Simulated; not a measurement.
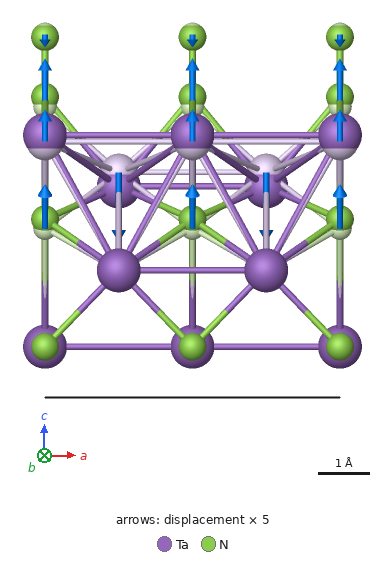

A constrained relaxation of a slab of composition Ta4N5. The starting structure is drawn faded, the final one solid; blue arrows show the displacements, 5 times their true length.

A ball-and-stick model of the 2 × 1 repeat of the cell, outlined in the plane, without the vacuum, seen along the b axis.

3 atoms are held fixed.

Computed with an electronic-structure code, DFT PBEsol, scalar-relativistic, plane waves, PAW; settings changed.

The input:
```yaml
crystal:
  lattice:
    - [2.903587389, 0.0, 0.0]
    - [0.0, 5.2050894135, 0.0]
    - [0.0, 0.0, 23.507739661]
  atoms:
    - { symbol: Ta, position: [0.0, 0.5, 0.3615830413] }
    - { symbol: "N", position: [0.0, 0.0, 0.3615830413] }
    - { symbol: Ta, position: [0.5, 0.0, 0.4255015596] }
    - { symbol: "N", position: [0.0, 0.2521432926, 0.4609379267] }
    - { symbol: "N", position: [0.0, 0.7478567074, 0.4609379267] }
    - { symbol: Ta, position: [0.5, 0.5, 0.5076494528] }
    - { symbol: Ta, position: [0.0, 0.0, 0.5333424101] }
    - { symbol: "N", position: [0.0, 0.5, 0.5627604636] }
    - { symbol: "N", position: [0.0, 0.5, 0.6231661011] }
basis:
  ecutwfc: 420
  xc_grid: 4
kpoints:
  mp_grid: { grid: [10, 6, 1] }
hamiltonian:
  xc: pbesol
scf:
  occupations: { method: tetrahedron }
output:
  forces: true
  eigenvalues: true
relax:
  adjacent_minimum: "off"
  f_tol: 0.03
  max_steps: 70
  constraints: [{ sites: [0, 1, 2] }]
efield:
  axis: 3
  dipole_correction: true
  ramp_width: 0.04
```

Command:
```bash
dft run input.yaml --threads 2 --pin off --max-ram 5120MiB --backend cpu --events-out ev --progress --plain --runs-dir out
```

> Atoms of which element are displaced furthest, and by how much?

Tantalum: up to 0.28 Å, against 0.19 Å for nitrogen.

> What did the optimiser do to the structure, and how much energy did it gain?

The largest move is that of Ta6, 0.28 Å along the normal (−c). By element the largest moves are Ta 0.28 Å, N 0.19 Å. The cell doesn't change. Some distances before and after: Ta6–N8 1.946 → 2.284 Å, N8–N9 1.420 → 1.178 Å, Ta1–N4 2.668 → 2.854 Å, Ta3–Ta6 3.241 → 3.084 Å. Bond angles that change, for instance: Ta6–N8–Ta6 96.5° → 79.0°, Ta1–N4–Ta6 98.7° → 87.9°, Ta6–N4–Ta7 87.9° → 98.2°. After 5 accepted moves (6 points after the start) the energy has fallen by 1.998 eV per cell of the calculation. Largest force component left free by the constraints: 8.5 eV/Å at the start, 0.0075 eV/Å at the end. The line search rejected the trial step at point 3 of the run, counted from 0.

Limits of the set-up: the cell has an odd number of electrons but was run without spin polarisation.

Run time: the run behind this (9 atoms in its input) needed 1.9 min on 2 threads of Intel Xeon Platinum 8488C (Sapphire Rapids), with a peak memory of 0.95 GiB. The host was shared with other jobs. The program was a development build.
